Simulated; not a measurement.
Consider AlCu.

```yaml
crystal:
  lattice:
    - [4.02850, 0.00000, 0.00000]
    - [1.99681, 5.94648, 0.00000]
    - [2.00774, 2.07530, 5.57917]
  atoms:
    - { symbol: Cu, position: [0.10905, 0.22745, 0.55437] }
    - { symbol: Cu, position: [0.89095, 0.77255, 0.44563] }
    - { symbol: Cu, position: [0.26030, 0.75849, 0.72417] }
    - { symbol: Cu, position: [0.73970, 0.24151, 0.27583] }
    - { symbol: Cu, position: [0.00000, 0.00000, 0.00000] }
    - { symbol: Al, position: [0.37683, 0.00623, 0.23941] }
    - { symbol: Al, position: [0.62317, 0.99377, 0.76059] }
    - { symbol: Al, position: [0.15485, 0.53952, 0.15042] }
    - { symbol: Al, position: [0.84515, 0.46048, 0.84958] }
    - { symbol: Al, position: [0.50000, 0.50000, 0.50000] }
```

Space group P-1; a structure from a database of computed crystals, not necessarily the ambient phase; computed pressure about 7 GPa in this cell.

All numbers below come from Kohn-Sham DFT of a periodic cell, PBE, built-in PAW.

Q: What will maps of the valence pseudo-density and electron localisation function show?

A: Al–Cu (2.36 Å): ρ at the midpoint is about 0.37 e/Å³; the ELF is about 0.45 at the midpoint.
Cu–Cu (2.53 Å): ρ is about 0.31 e/Å³ halfway; the ELF is about 0.30 at the midpoint (no shared electron pair shows on this line).

Q: Does the calculation give a band gap?

A: It has no gap at the Fermi level at this level of theory.

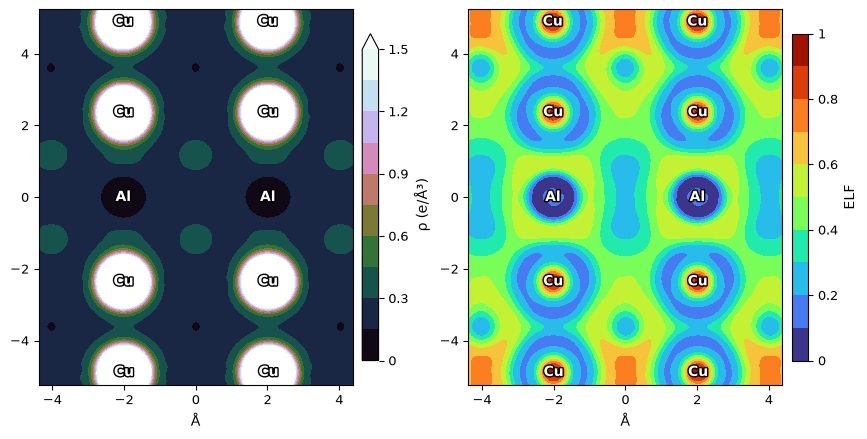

Computed valence pseudo-density and electron localisation function on the (011̄) plane of the conventional cell, in this order. Atoms just off the plane (Al, 0.8 Å away) can leave unmarked features too.

Cost: the PBE single point behind this (10 atoms in its input) needed 19 s (wall time) on 4 threads of Arm Neoverse V1, with a peak memory of 0.86 GiB. Command: `dft run input.yaml --threads 4 --pin off --max-ram 11264MiB --backend cpu --events-out ev --progress --plain --runs-dir out`. The host was shared, so the time is rough. The program was a development build.
